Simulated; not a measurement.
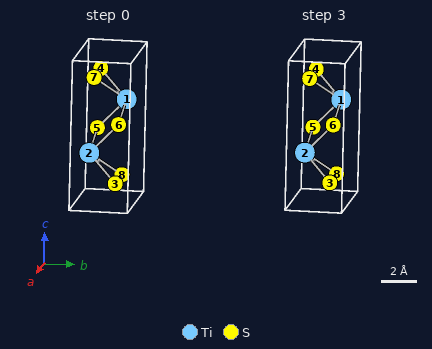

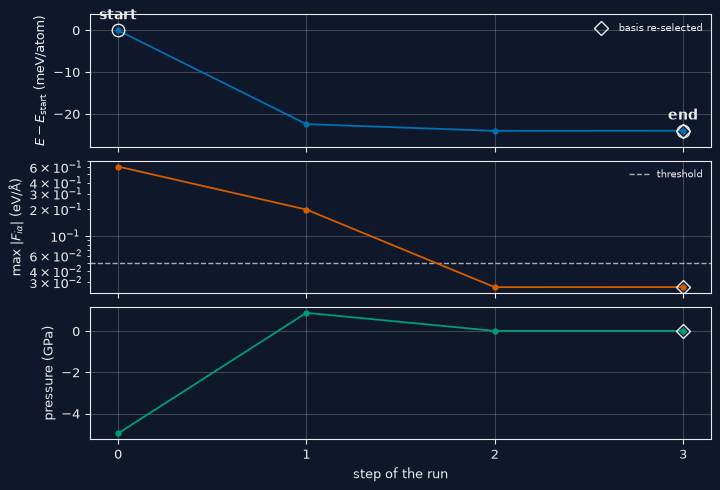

First and last geometry of a relaxation of crystalline TiS$_{3}$ (a generated structure, set up in P2_1/m) (coarse preliminary run), with the history of the run. The picture is a ball-and-stick view of the cell of the calculation, seen slightly off an axis.

Case: Hf → Ti on all its sites, cell and atoms relaxed.

Computed with DFT PBEsol, scalar-relativistic, plane waves, PAW. Settings: plane-wave cutoff 420 eV; k-point mesh 4 × 6 × 2; occupations gaussian; smearing width 0.1 eV; no spin polarisation; cell and atoms relaxed; force threshold 0.05 eV/Å; at most 60 steps.

Read the history and describe the run.

Answer. It converged. Over 2 accepted moves (3 points after the start) the energy falls by 24.0 meV per atom. Largest force component: 0.61 eV/Å at the start, 0.027 eV/Å at the end. The pressure goes from −4.96 to 0.02 GPa. At 1 point the geometry stayed and the basis and grid were re-selected for the new cell (energy shift of less than 0.05 meV per atom at most each time). The largest moves relative to the cell, 0.054 Å, are those of S7 and S8. S8 goes along +c. By element the largest moves are S 0.054 Å, Ti 0.018 Å. Cell: a 4.936 → 4.908 Å (−0.6 %), b 3.495 → 3.381 Å (−3.3 %), c 8.894 → 8.878 Å (−0.2 %). Volume −4.0 %. Near-neighbour distances that change, for instance: Ti1–S5 2.522 → 2.445 Å, Ti1–S4 2.525 → 2.466 Å, Ti1–S6 2.619 → 2.609 Å. The space group stays P2_1/m (No. 11).

Limits of the set-up: layers or molecules are held without a dispersion correction, so their spacing is unreliable.

The PBEsol cell relaxation behind this (8 atoms in its input) needed 9.2 s of wall time on 2 threads of Intel Xeon 6975P-C (Granite Rapids), with a peak memory of 0.51 GiB. The command was `dft run input.yaml --threads 2 --pin off --max-ram 5120MiB --backend cpu --events-out ev --progress --plain --runs-dir out`. The host was shared, and the program was a development build.
